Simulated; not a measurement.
# Energy of InSb along an even scaling of the cell

System: InSb (Pmm2, 2 atoms in the cell).
Method: DFT PBE, scalar-relativistic, plane waves, PAW, PAW set soft_1, no spin polarisation.

The 5 runs differ only in the geometry, by an even scaling of the cell at fixed fractional positions. The structure derives from a Materials Project entry.

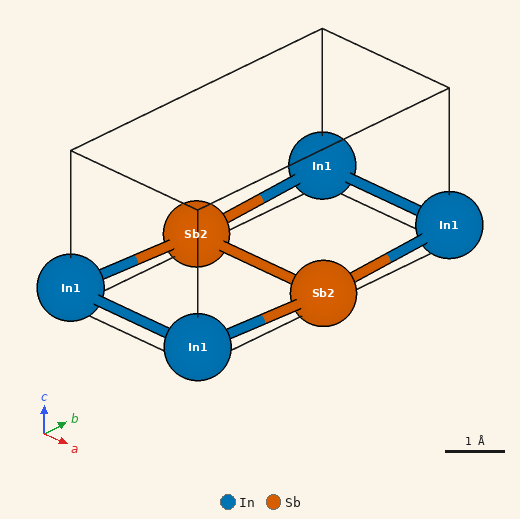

Figure 1. The structure of run 3 (ball-and-stick view of the cell of the calculation, seen at an oblique angle; atoms are numbered from 1 in the order of the input). An atom can appear more than once, as a periodic image.

**Input of run 3**
```yaml
crystal:
  lattice:
    - [3.063173456, 0.0, 0.0]
    - [0.0, 6.1778324077, 0.0]
    - [0.0, 0.0, 3.0631313485]
  atoms:
    - { symbol: In, position: [0.0, 0.0, 0.1241832772] }
    - { symbol: Sb, position: [0.0, 0.5, 0.077286442] }
basis:
  ecutwfc: 420
kpoints:
  mp_grid: { grid: [14, 8, 14] }
hamiltonian:
  xc: pbe
  pseudopotentials: { kind: paw, paw: { folder: soft_1 } }
scf:
  occupations: { method: gaussian, width: 0.15 }
output:
  forces: true
  stress: true
  eigenvalues: true
```

Command:
```bash
dft run input.yaml --threads 2 --pin off --max-ram 4096MiB --backend cpu --events-out ev --progress --plain --runs-dir out
```

Lattice vectors (Å) and fractional positions of run 3:
```
   3.063173    0.000000    0.000000
   0.000000    6.177832    0.000000
   0.000000    0.000000    3.063131
In  0.000000  0.000000  0.124183
Sb  0.000000  0.500000  0.077286
```

Run 4 differs from it as follows:
```diff
-    - [3.063173456, 0.0, 0.0]
-    - [0.0, 6.1778324077, 0.0]
-    - [0.0, 0.0, 3.0631313485]
+    - [3.0908962324, 0.0, 0.0]
+    - [0.0, 6.2337439221, 0.0]
+    - [0.0, 0.0, 3.0908537438]
```

**Results, with one run withheld**

```tsv
run	volume per atom (Å³)	free energy per atom, from the lowest run given (meV)	pressure (GPa)
1	27.395	27.11	4.40
2	28.189	9.64	2.69
3	28.983	0.00	1.23
4	29.777	?	?
5	32.159	19.11	−2.73
```

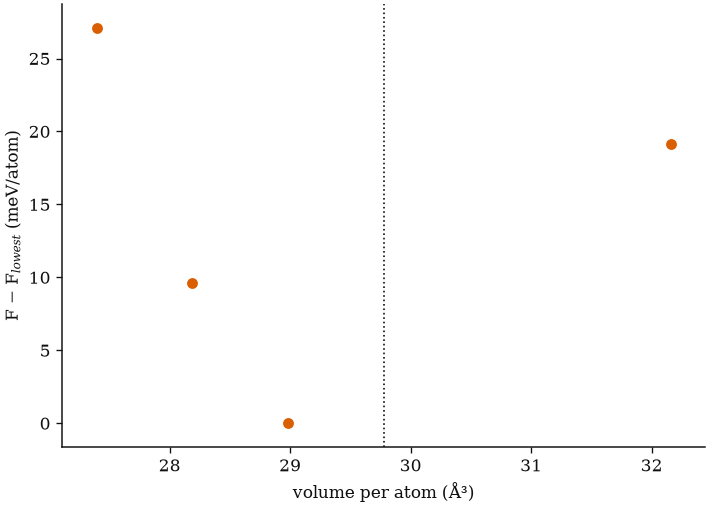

Figure 2. Free energy per atom of the runs given; the dotted line marks run 4.

Estimate the energy of run 4 from the others.

A quadratic polynomial in V^(−2/3) (the Birch–Murnaghan form), fitted to the 4 runs given, misses them by at most 0.09 meV per atom. With x = V^(−2/3) − 0.10572 Å⁻², it reads F = −0.86161 + 2829.7 x + 8.4165e+05 x² (meV per atom). At run 4 it gives −3.24 meV per atom, and the run itself gives −2.95. The slope of the fit gives a pressure −dF/dV of 0.03 GPa there, and the run prints −0.01 GPa. The fit has its minimum at 29.799 Å³ per atom, where V d²F/dV² gives 43.5 GPa. Cell shape and fractional positions are held, so this is the stiffness under even scaling; the relaxed bulk modulus wasn't computed.

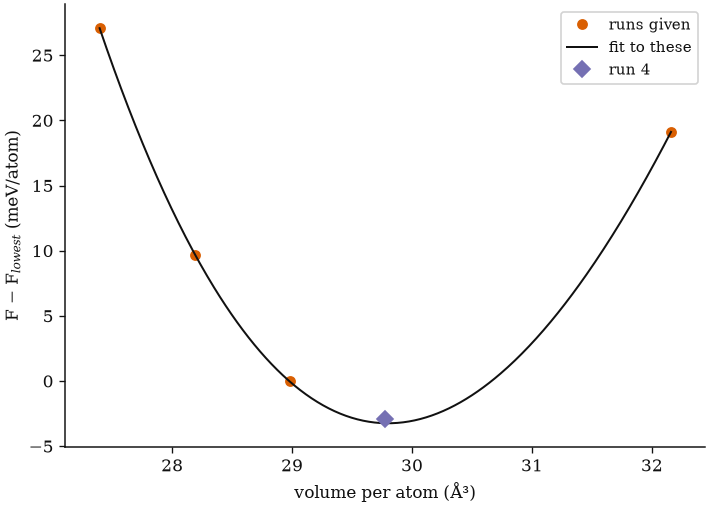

Figure 3. The fit and the withheld run.

**Output, shortened to warnings, some set-up lines, iterations and results (run 4)**
```
Basis set: ecut = 420 eV, 1181 PW (Γ), exchange–correlation on 48×90×48 points (8 copies of the dense FFT grid, shifted against one another)
Symmetry: 4 space group operations
k-points: 320 of 1568 (time reversal used)
Initial density: superposition of atomic densities (chi_scale 0.1, normalization cell, long waves kept (reshape's long-wave potential 0.06 eV rms))
[...]
SCF iter   1: F=—  HF=-12082.636079 eV  |F-HF|=—  |Δ(HF+E_count)|=         —  Δρ=2.23e-2  dr2=1.50e0  ethr=3.10e-3  ⟨swp⟩=5.7  Hψ=29137  notcnv=0
SCF iter   2: F=—  HF=-12082.456211 eV  |F-HF|=—  |Δ(HF+E_count)|=   1.80e-1  Δρ=1.35e-2  dr2=5.89e-1  ethr=3.10e-3  ⟨swp⟩=2.0  Hψ=9012  notcnv=0  defer=6
SCF iter   3: F=—  HF=-12082.355397 eV  |F-HF|=—  |Δ(HF+E_count)|=   1.01e-1  Δρ=2.09e-3  dr2=3.21e-3  ethr=2.10e-3  ⟨swp⟩=2.3  Hψ=7719  notcnv=0  defer=30
SCF iter   4: F=—  HF=-12082.356959 eV  |F-HF|=—  |Δ(HF+E_count)|=   1.56e-3  Δρ=1.14e-3  dr2=1.07e-3  ethr=1.15e-5  ⟨swp⟩=2.6  Hψ=11877  notcnv=0  defer=35
SCF iter   5: F=—  HF=-12082.357333 eV  |F-HF|=—  |Δ(HF+E_count)|=   3.75e-4  Δρ=3.25e-4  dr2=1.87e-4  ethr=3.82e-6  ⟨swp⟩=2.1  Hψ=7051  notcnv=0  defer=35
SCF iter   6: F=—  HF=-12082.357348 eV  |F-HF|=—  |Δ(HF+E_count)|=   1.42e-5  Δρ=7.83e-5  dr2=1.06e-5  ethr=6.66e-7  ⟨swp⟩=2.1  Hψ=6894  notcnv=0  defer=35
SCF iter   7: F=—  HF=-12082.357343 eV  |F-HF|=—  |Δ(HF+E_count)|=   4.18e-6  Δρ=2.46e-5  dr2=4.09e-7  ethr=3.80e-8  ⟨swp⟩=2.3  Hψ=7709  notcnv=0  defer=36
SCF iter   8: F=-12082.357343 eV  HF=-12082.357343 eV  |F-HF|=4.09e-10  |Δ(HF+E_count)|=   8.71e-8  Δρ=4.45e-6  dr2=1.74e-8  ethr=3.57e-10  ⟨swp⟩=7.4  Hψ=28473  notcnv=0
SCF 1 converged in 8 iterations: F = -12082.357343 eV  dr2 = 1.74e-8
SCF converged after 8 iterations
Free energy (F): -12082.357343 eV
Harris-Foulkes:  -12082.357343 eV  (|F-HF|=4.09e-10)
Internal energy: -12082.344691 eV  (E = F + TS)
E sigma→0 (E₀):  -12082.351017 eV
Entropy (-TS):   -0.012653 eV (-6.326 meV/atom)
Fermi energy:    9.299155 eV
--- Per-component energies (eV) ---
  E_band       = -210.362155
  E_kinetic    = 378.530912
  E_local      = -2700.067617  (includes V_loc(G=0)·N_el)
  E_nonlocal   = 716.019251
  E_hartree    = 1102.759989
  E_xc         = -241.890613
  E_vxc        = -180.083944  (∫ρ·V_xc dr)
  E_paw        = -8750.408780  (= ΣΔE_a)
  E_vpaw       = -630.278994  (= ΣTr[D̂ρ^β])
  E_aug_tail   = 0.000278  (compensation charges beyond the density's cutoff)
  E_ewald      = -2587.288112
  E_smearing   = -0.012653  (= −TS)
  E_closure    = -0.000000  (closes the sum)
  Σ components = -12082.357343   (vs F -12082.357343, Δ=0.00e0)
--- Forces (eV/Å), atoms counted from 1 ---
  atom   1  In     0.00000000     0.00000000    -0.00618683
  atom   2  Sb     0.00000000     0.00000000     0.00618868
  max |Σ_I F_I| component: 1.85e-6 eV/Å
--- Stress (GPa, compression-positive) ---
       -0.004232       0.000000       0.000000
        0.000000      -0.086362       0.000000
        0.000000       0.000000       0.060482
  P = ⅓ Tr σ = -0.0100 GPa (-0.100 kbar)
```

Cost: 5 timed runs behind this (PBE single point; inputs of 2 atoms) took 17 to 18 s of wall time each (median 17 s), on 2 threads of Arm Neoverse V1. The hosts were shared, and the program was a development build.
